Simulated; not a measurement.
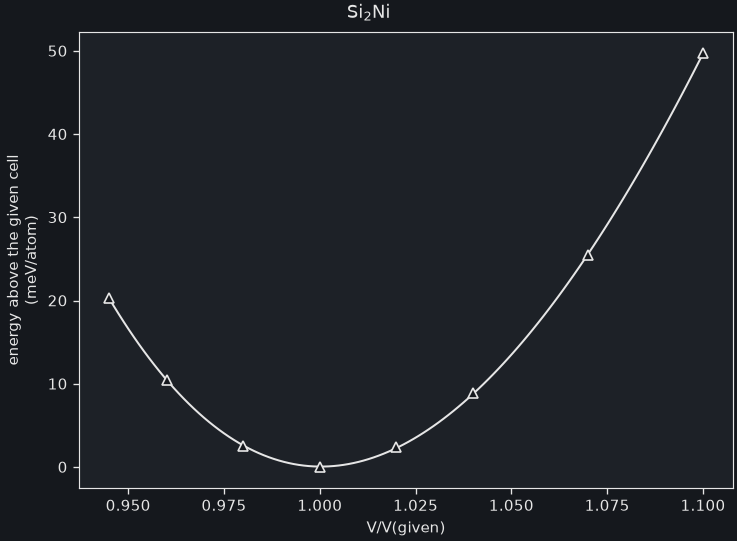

The figure shows the energy above the given cell against V/V(given) for Si₂Ni, space group Fm-3m (No. 225).

The given structure:
```
CELL_PARAMETERS angstrom
0.00000 2.72165 2.72165
2.72165 0.00000 2.72165
2.72165 2.72165 0.00000
ATOMIC_POSITIONS crystal
Si 0.25000 0.25000 0.25000
Si 0.75000 0.75000 0.75000
Ni 0.00000 0.00000 0.00000
```

Calculation: plane-wave density functional theory, PAW datasets, Gaussian smearing 0.05 eV: equation of state, the given cell scaled in volume with shape and atoms relaxed at each volume (as far as symmetry leaves them free); third-order Birch-Murnaghan fit. Level: PBE, collinear spin. The state reached is without moments.

- PAW set: soft_2
- wave cutoff: 420 eV
- k mesh: 12×12×12

V(given) is 13.44 Å³/atom.

From this curve and the settings, what does the calculation give for the pressure at the same points?

The pressure falls from 9.3 GPa at V/V(given) 0.945 to −11.0 GPa at 1.100, and changes sign near 1.000.

| V/V(given) | pressure (GPa) |
| --- | --- |
| 0.945 | 9.3 |
| 0.960 | 6.5 |
| 0.980 | 3.1 |
| 1.000 | 0.0 |
| 1.020 | −2.7 |
| 1.040 | −5.0 |
| 1.070 | −8.2 |
| 1.100 | −11.0 |

Limits of the calculation: in some of the runs the starting moments died away.

Timing: 8 of the runs behind this (inputs of 3 atoms) took 2.3 to 11 s of wall time each (median 2.4 s), on 4 threads of Arm Neoverse V2. Launch command: `dft run input.yaml --threads 4 --pin off --max-ram 7168MiB --backend cpu --events-out ev --progress --plain --runs-dir out`. The hosts were shared with other jobs. The program was a development build.
